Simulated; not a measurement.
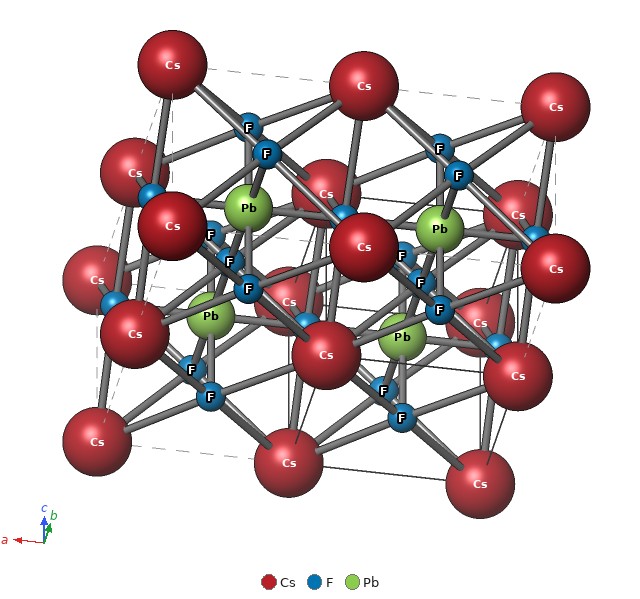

A ball-and-stick rendering, viewed from a general direction. The structure is repeated 2×2×1 times; solid lines mark one unit cell.

CsPbF$_{3}$, a = 4.77 Å, b = 4.77 Å, c = 4.77 Å, α = 90.00°, β = 90.00°, γ = 90.00°.

Computational set-up: unnamed code, DFT LDA, scalar-relativistic, plane waves, PAW, an energy cutoff of 420 eV, k-points on a 6×6×6 grid, Gaussian smearing of 0.05 eV, no spin polarisation.

Question: Does it come out as a metal, or with a gap?

Answer: A semiconductor at this level, with a gap of 2.47 eV on the k-mesh (the true edges may lie between mesh points, so the gap can be somewhat smaller).

Question: State the hydrostatic pressure.

Answer: The computed pressure is -1.4 GPa (stretched: it would shrink).

Provenance: a structure as deposited in the Crystallography Open Database. The cell was then strained or its atoms displaced on purpose. An electronic-structure calculation with the program was run on it.

Time and hardware: the LDA single point behind this (5 atoms in its input) took 7.4 s (wall time) on one thread (processor not recorded). The program was a development build.
